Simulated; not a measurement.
## IrO2: single-point calculation

System: IrO2 (Pa-3, 24 atoms in the cell).
Method: DFT PBEsol, scalar-relativistic, plane waves, PAW, no spin polarisation.

The structure derives from a Materials Project entry. It belongs to a series of runs on one base structure; here: the perfect cell under the smearing of 1100 K.

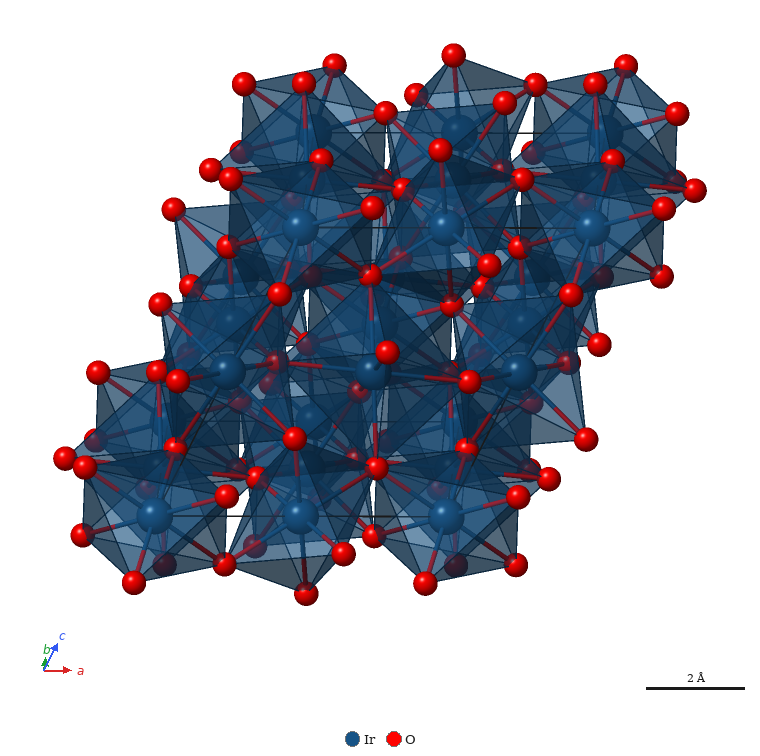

Fig. 1: The input geometry (polyhedral view of the cell of the calculation, seen at an oblique angle; polyhedra are completed across the faces of the cell). An atom can appear more than once, as a periodic image.

The input:
```yaml
crystal:
  lattice:
    - [-4.8626811261, 4.8626811261, 0.0]
    - [0.0, 4.8626811261, -4.8626811261]
    - [-4.8626811261, 0.0, -4.8626811261]
  atoms:
    - { symbol: Ir, position: [0.0, 0.5, 0.5] }
    - { symbol: Ir, position: [0.5, 0.0, 0.0] }
    - { symbol: Ir, position: [0.0, 0.0, 0.5] }
    - { symbol: Ir, position: [0.5, 0.5, 0.0] }
    - { symbol: Ir, position: [0.5, 0.0, 0.5] }
    - { symbol: Ir, position: [0.0, 0.5, 0.0] }
    - { symbol: Ir, position: [0.0, 0.0, 0.0] }
    - { symbol: Ir, position: [0.5, 0.5, 0.5] }
    - { symbol: O, position: [0.0238328734, 0.8253890422, 0.8253890422] }
    - { symbol: O, position: [0.5238328734, 0.3253890422, 0.3253890422] }
    - { symbol: O, position: [0.3253890422, 0.0238328734, 0.8253890422] }
    - { symbol: O, position: [0.8253890422, 0.5238328734, 0.3253890422] }
    - { symbol: O, position: [0.8253890422, 0.3253890422, 0.8253890422] }
    - { symbol: O, position: [0.3253890422, 0.8253890422, 0.3253890422] }
    - { symbol: O, position: [0.8253890422, 0.8253890422, 0.5238328734] }
    - { symbol: O, position: [0.3253890422, 0.3253890422, 0.0238328734] }
    - { symbol: O, position: [0.4761671266, 0.6746109578, 0.6746109578] }
    - { symbol: O, position: [0.9761671266, 0.1746109578, 0.1746109578] }
    - { symbol: O, position: [0.1746109578, 0.4761671266, 0.6746109578] }
    - { symbol: O, position: [0.6746109578, 0.9761671266, 0.1746109578] }
    - { symbol: O, position: [0.6746109578, 0.1746109578, 0.6746109578] }
    - { symbol: O, position: [0.1746109578, 0.6746109578, 0.1746109578] }
    - { symbol: O, position: [0.6746109578, 0.6746109578, 0.9761671266] }
    - { symbol: O, position: [0.1746109578, 0.1746109578, 0.4761671266] }
basis:
  ecutwfc: 420
kpoints:
  mp_grid: { grid: [4, 4, 4], shift: [0.5, 0.5, 0.5] }
hamiltonian:
  xc: pbesol
scf:
  occupations: { method: fermi_dirac, width: 0.0948 }
output:
  forces: true
  stress: true
  eigenvalues: true
```

Launch command:
```bash
dft run input.yaml --threads 4 --pin off --max-ram 9216MiB --backend cpu --events-out ev --progress --plain --runs-dir out
```

Output:
```
Warning: crystal.symmetry: narrowed to the stabiliser of the k-point mesh — unitary ops 48 → 12; excluded 36 operations that carry a point of the 4×4×4 mesh (shift [0.5, 0.5, 0.5]) off the mesh (the run samples exactly the mesh kpoints.mp_grid names, as under crystal.symmetry.detect: false, and its converged state has the mesh's symmetry, not the crystal's; ε∞, the Born charges and the force constants of a linear response (`dielectric:` by the response, `phonons.method: dfpt`) are averaged over those of the crystal's operations that the state keeps within a tolerance, where `mesh_tensors`, `unaveraged_element` or `gamma_mean_max_change_ev_ang2` stands beside them; a row that `dielectric.field_direction` solves alone is averaged likewise, with nothing beside; a Γ-centred mesh of equal divisions is mapped onto itself by every operation and keeps the whole group, as does a half-shifted one under kpoints.further_shifts: images)
Engine: dft, x86_64-unknown-linux-gnu
Pseudopotentials: kind: paw
Pseudopotential: Ir, paw, valence charge 17, recommended cutoff 420 eV (normal), Ir.paw
Pseudopotential: O, paw, valence charge 6, recommended cutoff 420 eV (normal), O.paw
Functional definition: PBEsol
  exchange = pbesol_x
  correlation = pbesol_c
Crystal: 24 atoms, lattice volume = 229.963 Å³
Basis set: ecut = 420 eV, 4573 PW (Γ), exchange–correlation on 96×96×96 points (8 copies of the dense FFT grid, shifted against one another)
Bands: 140, of which v1, the nominal top of the filled ones, is band 116 counted from 1 (115 counted from 0)
Symmetry: 12 space group operations
k-points: 12 of 64
Non-local potential: Ir, projectors of the file, l = 0: 3, l = 1: 2, l = 2: 2, l = 3: 1
Non-local potential: O, projectors of the file, l = 0: 2, l = 1: 2, l = 2: 1
PAW form: soft (Blöchl's): semilocal exchange-correlation on the pseudo side does not see the compensation charge
PAW frozen core: Ir, regenerated for the run's functional, and the local potential with it (the file was generated under x = pbe(κ = 0.804, μ = 0.2195149727645171), c = pbe(β = 0.06672455060314922))
PAW frozen core: O, regenerated for the run's functional, and the local potential with it (the file was generated under x = pbe(κ = 0.804, μ = 0.2195149727645171), c = pbe(β = 0.06672455060314922))
PAW one-centre angular grid: Ir, 590 points (default); XC on 64 Gauss nodes
PAW one-centre angular grid: O, 110 points (default); XC on 64 Gauss nodes
Initial density: superposition of atomic densities (neutral atoms: chi_scale 0, normalization atom), corrected by the library's trained network
Initial wavefunctions: pseudopotential atomic-orbital guess
Functional: x = pbesol(κ = 0.804, μ = 0.12345679012345678), c = pbesol(β = 0.046)
SCF iter   1: F=—  HF=-103344.780013 eV  |F-HF|=—  |Δ(HF+E_count)|=         —  Δρ=2.33e-2  dr2=9.49e-1  ethr=1.77e-3  ⟨swp⟩=5.0  Hψ=5654  notcnv=0  defer=53
preconditioner: auto → Kerker (q_TF=auto, 2.732 Å⁻¹)  [metal: Δε(μ)=0.005 eV  Ē_g=11.108 eV  σ=0.095 eV  W_gap=0.01  n_scr=64 (ndim 8)  ℏωp=31.7 eV  f_vac=0.000  D(μ)=17.45/eV (n_scr^D=180)]
SCF iter   2: F=—  HF=-103344.597966 eV  |F-HF|=—  |Δ(HF+E_count)|=   1.82e-1  Δρ=9.73e-3  dr2=1.92e-1  ethr=4.09e-4  ⟨swp⟩=2.0  Hψ=2081  notcnv=0  defer=72
SCF iter   3: F=—  HF=-103344.556800 eV  |F-HF|=—  |Δ(HF+E_count)|=   4.12e-2  Δρ=1.48e-3  dr2=3.07e-3  ethr=8.27e-5  ⟨swp⟩=2.0  Hψ=2680  notcnv=0  defer=72
SCF iter   4: F=—  HF=-103344.556730 eV  |F-HF|=—  |Δ(HF+E_count)|=   6.97e-5  Δρ=1.82e-4  dr2=5.76e-5  ethr=1.32e-6  ⟨swp⟩=2.7  Hψ=2441  notcnv=0  defer=72
SCF iter   5: F=—  HF=-103344.556186 eV  |F-HF|=—  |Δ(HF+E_count)|=   5.45e-4  Δρ=5.09e-5  dr2=4.47e-6  ethr=2.48e-8  ⟨swp⟩=2.2  Hψ=2522  notcnv=0  defer=72
SCF iter   6: F=—  HF=-103344.556188 eV  |F-HF|=—  |Δ(HF+E_count)|=   2.60e-6  Δρ=1.03e-5  dr2=2.49e-7  ethr=1.93e-9  ⟨swp⟩=2.7  Hψ=2551  notcnv=0  defer=72
SCF iter   7: F=-103344.556188 eV  HF=-103344.556188 eV  |F-HF|=1.79e-8  |Δ(HF+E_count)|=   2.81e-8  Δρ=3.04e-6  dr2=3.04e-8  ethr=4.31e-11  ⟨swp⟩=10.3  Hψ=5742  notcnv=0
SCF 1 converged in 7 iterations: F = -103344.556188 eV  dr2 = 3.04e-8
  greatest PAW one-centre occupation: 1.000 electrons in one spin orbital (limit 2), on the Ir atom at site 7 (counted from 0), in its partial waves of l = 0
```

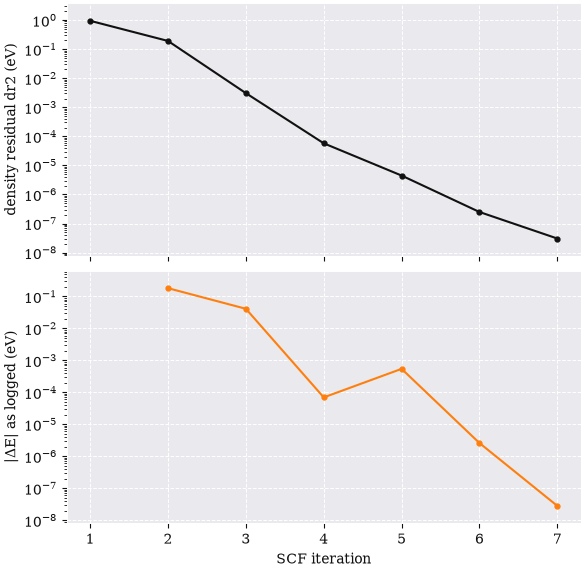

Fig. 2: Convergence of the self-consistent field: density residual dr2 and size of the energy change against the SCF iteration. The residual falls at every step.

```
SCF converged after 7 iterations
Free energy (F): -103344.556188 eV
Harris-Foulkes:  -103344.556188 eV  (|F-HF|=1.79e-8)
Internal energy: -103344.058165 eV  (E = F + TS)
E sigma→0 (E₀):  -103344.307177 eV
Entropy (-TS):   -0.498023 eV (-20.751 meV/atom)
Fermi energy:    16.572101 eV
--- Per-component energies (eV) ---
  E_band       = -1345.731373
  E_kinetic    = 7764.594127
  E_local      = -15145.520375  (includes V_loc(G=0)·N_el)
  E_nonlocal   = 1385.820495
  E_hartree    = 5478.612774
  E_xc         = -3277.527255
  E_vxc        = -3867.745732  (∫ρ·V_xc dr)
  E_paw        = -75143.482562  (= ΣΔE_a)
  E_vpaw       = -2440.153392  (= ΣTr[D̂ρ^β])
  E_aug_tail   = 0.040517  (compensation charges beyond the density's cutoff)
  E_ewald      = -24409.282770
  E_core_change = 2.686885  (= ΣΔE_core)
  E_smearing   = -0.498023  (= −TS)
  E_closure    = 0.000000  (closes the sum)
  Σ components = -103344.556188   (vs F -103344.556188, Δ=0.00e0)
--- Forces (eV/Å), atoms counted from 1 ---
  atom   1  Ir    -0.00000000    -0.00000000    -0.00000000
  atom   2  Ir    -0.00000000    -0.00000000     0.00000000
  atom   3  Ir     0.00000000    -0.00000000     0.00000000
  atom   4  Ir     0.00000000    -0.00000000     0.00000000
  atom   5  Ir     0.00000000    -0.00000000     0.00000000
  atom   6  Ir    -0.00000000    -0.00000000     0.00000000
  atom   7  Ir    -0.00000000    -0.00000000    -0.00000000
  atom   8  Ir    -0.00000000    -0.00000000    -0.00000000
  atom   9  O     -0.00370841     0.00879313     0.01595985
  atom  10  O     -0.00370841     0.00879313     0.01595985
  atom  11  O      0.01595985     0.00370841    -0.00879313
  atom  12  O      0.01595985     0.00370841    -0.00879313
  atom  13  O      0.00162984    -0.00162984     0.00162984
  atom  14  O      0.00162984    -0.00162984     0.00162984
  atom  15  O     -0.00879313    -0.01595985    -0.00370841
  atom  16  O     -0.00879313    -0.01595985    -0.00370841
  atom  17  O      0.00370841    -0.00879313    -0.01595985
  atom  18  O      0.00370841    -0.00879313    -0.01595985
  atom  19  O     -0.01595985    -0.00370841     0.00879313
  atom  20  O     -0.01595985    -0.00370841     0.00879313
  atom  21  O     -0.00162984     0.00162984    -0.00162984
  atom  22  O     -0.00162984     0.00162984    -0.00162984
  atom  23  O      0.00879313     0.01595985     0.00370841
  atom  24  O      0.00879313     0.01595985     0.00370841
  max |Σ_I F_I| component: 2.26e-17 eV/Å
--- Stress (GPa, compression-positive) ---
        0.196286      -0.009185       0.009183
       -0.009183       0.196286      -0.009185
        0.009185      -0.009183       0.196286
  P = ⅓ Tr σ = 0.1963 GPa (1.963 kbar)
--- Band table (eV; the first three rows and the last of 12) ---
  k-point 0: bands = ["-76.7585", "-76.7582", "-76.7544", "-76.7535", "-76.7534", "-76.7534", "-76.7528", "-76.7528", "-33.7795", "-33.7795", "-33.7784", "-33.7771", "-33.7771", "-33.7758", "-33.7733", "-33.7412", "-33.7412", "-33.7289", "-33.7288", "-33.7288", "-33.7280", "-33.7280", "-33.7257", "-33.7257", "-33.3581", "-33.3514", "-33.3477", "-33.3475", "-33.3472", "-33.3472", "-33.3446", "-33.3446", "-4.9335", "-3.5696", "-3.4957", "-3.4792", "-3.4792", "-3.4325", "-3.4190", "-3.4190", "-2.8131", "-2.8131", "-2.7852", "-2.7509", "-2.6266", "-2.6266", "-2.5918", "-1.7654", "7.3100", "7.3100", "7.3222", "7.4766", "7.4766", "7.4822", "7.5660", "7.7002", "7.7002", "7.7768", "8.1666", "8.1666", "8.1912", "8.1912", "8.6802", "8.6802", "9.7611", "9.9770", "9.9770", "10.4720", "10.4720", "10.5571", "10.7567", "10.8968", "10.8968", "10.9994", "11.0466", "11.0466", "11.3254", "11.3254", "11.6307", "11.6307", "11.7709", "11.9845", "11.9845", "12.0445", "12.3158", "12.4246", "12.4246", "12.5639", "12.6271", "12.6271", "12.6820", "12.7178", "13.2671", "13.5954", "13.5954", "13.8122", "13.8122", "13.8588", "13.8588", "14.0250", "14.0250", "14.0998", "14.3269", "14.5427", "14.5427", "14.6026", "14.6591", "14.6667", "14.6667", "14.7039", "14.8155", "14.8155", "15.2734", "16.7216", "16.7216", "16.7819", "17.1445", "17.1672", "17.1672", "17.2288", "17.8393", "17.8971", "17.8971", "18.3004", "18.4171", "18.4285", "18.4285", "20.9439", "20.9439", "21.0095", "21.0095", "21.1252", "21.1252", "21.1888", "21.2708", "21.2708", "21.2942", "25.7092", "26.0030", "26.0030"]
  k-point 1: bands = ["-76.7584", "-76.7582", "-76.7543", "-76.7537", "-76.7534", "-76.7532", "-76.7530", "-76.7529", "-33.7783", "-33.7766", "-33.7723", "-33.7717", "-33.7709", "-33.7684", "-33.7666", "-33.7461", "-33.7412", "-33.7369", "-33.7357", "-33.7337", "-33.7307", "-33.7289", "-33.7286", "-33.7266", "-33.3566", "-33.3522", "-33.3490", "-33.3485", "-33.3475", "-33.3471", "-33.3462", "-33.3454", "-4.6886", "-3.8064", "-3.5717", "-3.4357", "-3.3626", "-3.3411", "-3.2974", "-3.2742", "-2.9150", "-2.8943", "-2.8039", "-2.7801", "-2.7420", "-2.6545", "-2.6335", "-2.0196", "7.5307", "7.5943", "7.6159", "7.6325", "7.7459", "7.8113", "7.8410", "7.9779", "8.0472", "8.1776", "8.1861", "8.3191", "8.3280", "8.3543", "8.6276", "8.7728", "8.9901", "9.2536", "9.6251", "9.8115", "10.0373", "10.2644", "10.3214", "10.4056", "10.4814", "10.8168", "10.9880", "11.0220", "11.0922", "11.4013", "11.4237", "11.4616", "11.6128", "11.7958", "11.8274", "11.9047", "12.2308", "12.3055", "12.3377", "12.5281", "12.6358", "12.6454", "12.7716", "12.8963", "12.9325", "13.0952", "13.5514", "13.7367", "13.8857", "13.9332", "14.1058", "14.2823", "14.5427", "14.5716", "14.6859", "14.7755", "14.8325", "14.8869", "14.9711", "14.9941", "15.0685", "15.1824", "15.2464", "15.3232", "15.5284", "16.4472", "16.6626", "16.7466", "16.8261", "16.8596", "16.9863", "17.1388", "17.9675", "18.2576", "18.2840", "18.4353", "18.6497", "18.9573", "18.9627", "20.3765", "20.3981", "20.4034", "20.5959", "20.6737", "20.9330", "20.9405", "20.9649", "21.0550", "22.1592", "24.8727", "25.4759", "25.9350"]
  k-point 2: bands = ["-76.7583", "-76.7582", "-76.7541", "-76.7540", "-76.7532", "-76.7532", "-76.7531", "-76.7530", "-33.7773", "-33.7767", "-33.7670", "-33.7668", "-33.7650", "-33.7642", "-33.7549", "-33.7502", "-33.7451", "-33.7443", "-33.7430", "-33.7405", "-33.7297", "-33.7296", "-33.7287", "-33.7278", "-33.3546", "-33.3536", "-33.3494", "-33.3493", "-33.3478", "-33.3471", "-33.3467", "-33.3465", "-4.3628", "-4.1743", "-3.4985", "-3.4583", "-3.3144", "-3.2720", "-3.1218", "-3.0995", "-3.0335", "-2.9717", "-2.9646", "-2.9328", "-2.7139", "-2.6861", "-2.4404", "-2.3022", "7.6409", "7.6850", "7.7359", "7.7501", "8.0596", "8.0739", "8.1187", "8.1447", "8.2093", "8.2182", "8.4264", "8.4702", "8.5993", "8.7068", "8.7276", "8.8399", "8.9291", "9.0933", "9.1538", "9.3252", "9.4335", "9.6270", "9.8433", "10.0685", "10.3472", "10.5301", "10.5676", "10.6428", "11.2339", "11.4204", "11.5079", "11.5920", "11.6204", "11.6397", "11.8914", "11.9358", "12.0610", "12.1291", "12.3390", "12.5706", "12.5962", "12.7877", "12.9277", "12.9604", "12.9978", "13.0949", "13.2765", "13.4630", "14.0485", "14.1101", "14.1159", "14.1858", "14.7475", "14.7566", "14.9969", "15.0339", "15.0453", "15.0571", "15.1516", "15.1607", "15.3656", "15.4214", "15.4574", "15.6377", "15.8697", "16.2083", "16.4493", "16.4877", "16.5712", "16.5896", "16.9947", "17.0596", "18.0840", "18.1426", "18.9337", "19.0229", "19.1341", "19.2065", "19.5457", "19.8182", "19.8706", "19.9506", "19.9843", "20.1530", "20.8035", "20.8396", "20.8697", "20.8892", "23.2032", "23.7770", "25.5579", "25.6704"]
  k-point 11: bands = ["-76.7583", "-76.7582", "-76.7540", "-76.7540", "-76.7534", "-76.7532", "-76.7530", "-76.7530", "-33.7726", "-33.7714", "-33.7700", "-33.7694", "-33.7631", "-33.7628", "-33.7547", "-33.7527", "-33.7448", "-33.7444", "-33.7399", "-33.7394", "-33.7321", "-33.7320", "-33.7312", "-33.7297", "-33.3545", "-33.3538", "-33.3502", "-33.3497", "-33.3475", "-33.3474", "-33.3465", "-33.3464", "-4.2568", "-4.0733", "-3.7564", "-3.4563", "-3.3688", "-3.2011", "-3.1033", "-3.0753", "-2.9997", "-2.9588", "-2.9413", "-2.9234", "-2.6946", "-2.6749", "-2.5169", "-2.3960", "7.7483", "7.8310", "7.8374", "7.8904", "8.0012", "8.0893", "8.1626", "8.2277", "8.2585", "8.3195", "8.3494", "8.4478", "8.6080", "8.6630", "8.7764", "8.8292", "8.9540", "9.1935", "9.3239", "9.3541", "9.4913", "9.6629", "9.8189", "10.0515", "10.1637", "10.2248", "10.2641", "10.5861", "10.8874", "10.9152", "10.9196", "11.5040", "11.6876", "11.7544", "11.8201", "11.9163", "12.1144", "12.3003", "12.4151", "12.5927", "12.6045", "12.7571", "12.9105", "12.9992", "13.1616", "13.2656", "13.3357", "13.4951", "14.1994", "14.2386", "14.3222", "14.3263", "14.6280", "14.8019", "14.8144", "14.9006", "15.0467", "15.0911", "15.1166", "15.3014", "15.5126", "15.6227", "15.7202", "15.7792", "16.0427", "16.1505", "16.2871", "16.3245", "16.5655", "16.6620", "16.8379", "16.8864", "18.3480", "18.4623", "18.8814", "18.9393", "19.1977", "19.3206", "19.6573", "19.7347", "19.7353", "19.9455", "19.9780", "20.1795", "20.5489", "20.6782", "20.7088", "20.7128", "23.5075", "24.0187", "24.8404", "25.4921"]
```

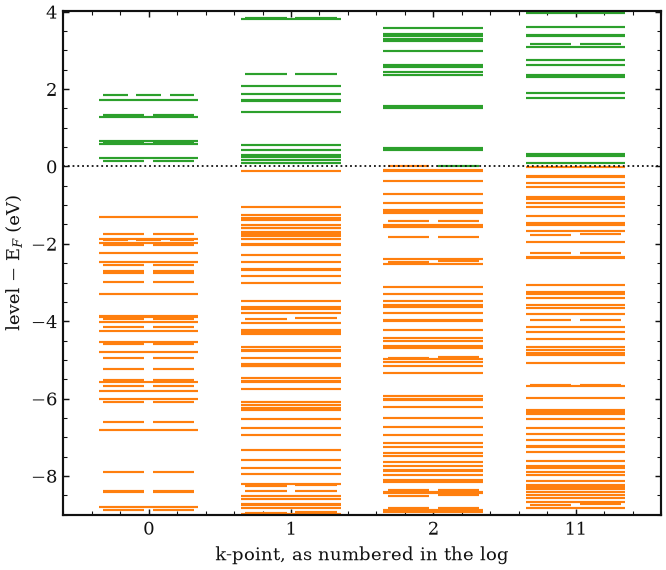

Fig. 3: Kohn–Sham levels near the Fermi level (dotted) at the few k-points that the log prints; levels within 0.02 eV of each other stand side by side. The system is metallic on the full mesh.

Key numbers:

- outcome: converged
- space group (tolerance 0.01 Å): Pa-3 (205)
- electrons treated: 232
- free energy: −103344.5562 eV
- Fermi energy: 16.572 eV
- gap on the k-point mesh: none (metallic)
- pressure: 0.20 GPa
- largest force (length of the vector): 0.019 eV/Å
- hardware: 4 threads of Intel Xeon @ 2.50GHz (Skylake/Cascade Lake), 189 GiB of memory available, shared host
- wall time: 11 s (CPU time 39 s)
- peak memory: 1.1 GiB

Warnings of the run: the k-point mesh lowers the symmetry that the run can use. Spin–orbit coupling is left out, which matters for Ir.
